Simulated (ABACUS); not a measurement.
## NdH₂: 7 runs along one coordinate

System: NdH₂ (3 atoms in the cell).
Method: Kohn-Sham DFT of a periodic cell, PBE, PseudoDojo NC SR 0.4.1 PBE standard, lanthanides 3+ (f in core), spin-polarised (ABACUS 3.10.1).

The 7 runs differ only in the geometry, by an even scaling of the cell at fixed fractional positions. The structure derives from an entry of the Crystallography Open Database.

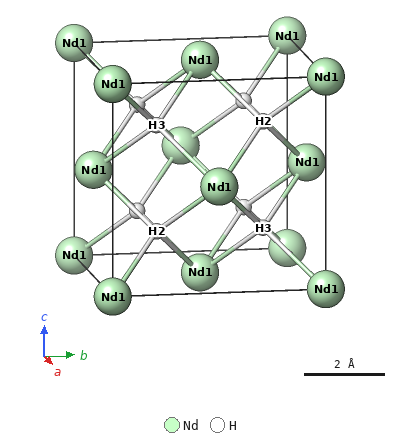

Figure 1. The structure of run 4 (ball-and-stick view of the cell 4 times as large as that of the calculation, set on its symmetry axes, seen slightly off an axis; atoms are numbered from 1 in the order of the input).

## Input file of run 4
```
INPUT_PARAMETERS
suffix              NdH2
calculation         scf
basis_type          pw
pseudo_dir          ./
symmetry            1
dft_functional      pbe
ecutwfc             73
pseudo_rcut         10
nspin               2
nbands              11
ks_solver           dav
smearing_method     fd
smearing_sigma      0.00367493
scf_thr             1e-08
scf_nmax            100
mixing_type         broyden
mixing_beta         0.4
cal_force           1
cal_stress          1
kpar                4
```

## File STRU of run 4
```
ATOMIC_SPECIES
Nd 144.2420 Nd.upf
H 1.0080 H.upf

LATTICE_CONSTANT
1.8897261246

LATTICE_VECTORS
0.0000000000 2.7350000000 2.7350000000
2.7350000000 0.0000000000 2.7350000000
2.7350000000 2.7350000000 0.0000000000

ATOMIC_POSITIONS
Direct

Nd
0.0
1
0.0000000000 0.0000000000 0.0000000000 1 1 1 mag 0

H
0.0
2
0.7500000000 0.7500000000 0.7500000000 1 1 1 mag 0
0.2500000000 0.2500000000 0.2500000000 1 1 1 mag 0
```

## File KPT of run 4
```
K_POINTS
0
Gamma
8 8 8 0 0 0
```

Command:
```bash
OMP_NUM_THREADS=1 mpirun -np 4 abacus > log
```

Run 3 differs from it as follows:
```diff
-0.0000000000 2.7350000000 2.7350000000
-2.7350000000 0.0000000000 2.7350000000
-2.7350000000 2.7350000000 0.0000000000
+0.0000000000 2.7166437422 2.7166437422
+2.7166437422 0.0000000000 2.7166437422
+2.7166437422 2.7166437422 0.0000000000
```

## Results, with one run withheld

```csv
run,volume per atom (Å³),"free energy per atom, from the lowest run given (meV)",pressure (GPa)
1,12.821,15.04,5.64
2,13.093,7.05,3.75
3,13.366,?,?
4,13.639,0.00,0.47
5,13.912,0.40,−0.94
6,14.185,3.09,−2.23
7,14.457,7.86,−3.39
```

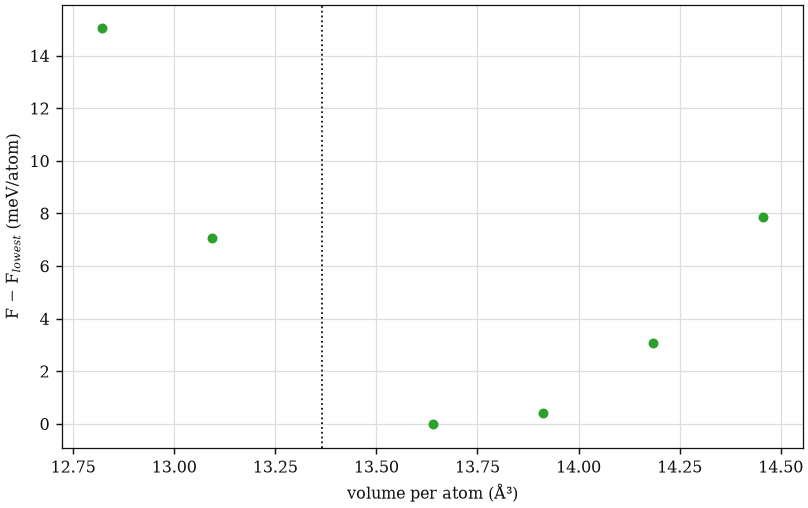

Figure 2. Free energy per atom of the runs given; the dotted line marks run 3.

Estimate the energy of run 3 from the others.

A cubic polynomial in V^(−2/3) (the Birch–Murnaghan form), fitted to the 6 runs given, misses them by at most 0.01 meV per atom. With x = V^(−2/3) − 0.17496 Å⁻², it reads F = −0.070515 + 252.11 x + 2.2917e+05 x² − 28921 x³ (meV per atom). At run 3 it gives 2.13 meV per atom, and the run itself gives 2.13. The slope of the fit gives a pressure −dF/dV of 2.04 GPa there, and the run prints 2.03 GPa. The fit has its minimum at 13.729 Å³ per atom, where V d²F/dV² gives 72.3 GPa: the bulk modulus at this level, since symmetry fixes the shape and the positions.

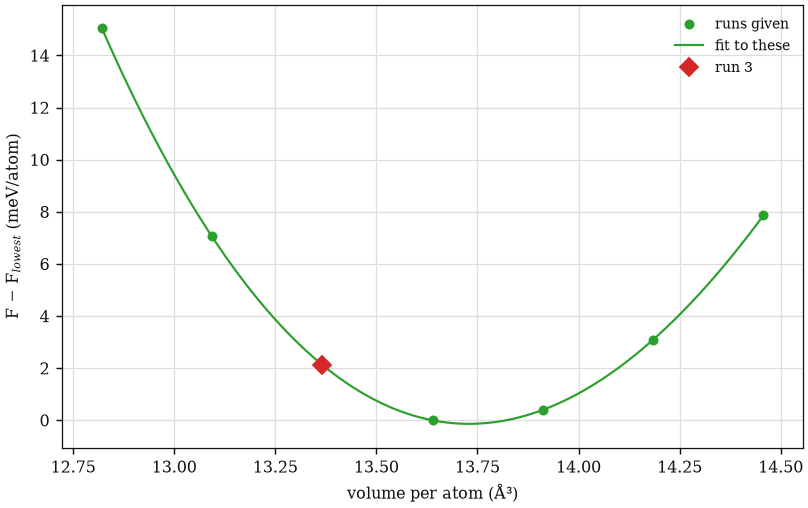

Figure 3. The fit and the withheld run.

## Some lines of the output (run 3)
```
[...]
 E_Fermi        0.7118224108         9.6848407504
 E_Fermi        0.7069382475         9.6183882996
 E_Fermi        0.7055126017         9.5989913939
 E_Fermi        0.7066111252         9.6139375730
 E_Fermi        0.7071658370         9.6214848139
 E_Fermi        0.7074052511         9.6247422095
 E_Fermi        0.7074241058         9.6249987409
 E_Fermi        0.7074302492         9.6250823263
 E_KS(sigma->0) -78.9116576875       -1073.6481831748
 E_Fermi        0.7074379069         9.6251865148
 final etot is -1073.6529476 eV
 EFERMI = 9.6251865148 eV
 TOTAL-PRESSURE: 20.276739 KBAR
 !FINAL_ETOT_IS -1073.6529476104303740 eV
```

Notes: Points of doubt noted for this run: f electrons in core.

Time and hardware: 7 timed runs behind this (PBE equation of state; inputs of 3 atoms) took 11 to 14 s of wall time each (median 12 s), on 4 MPI ranks of Intel Xeon 6975P-C (Granite Rapids). The hosts were shared, so the times are rough.
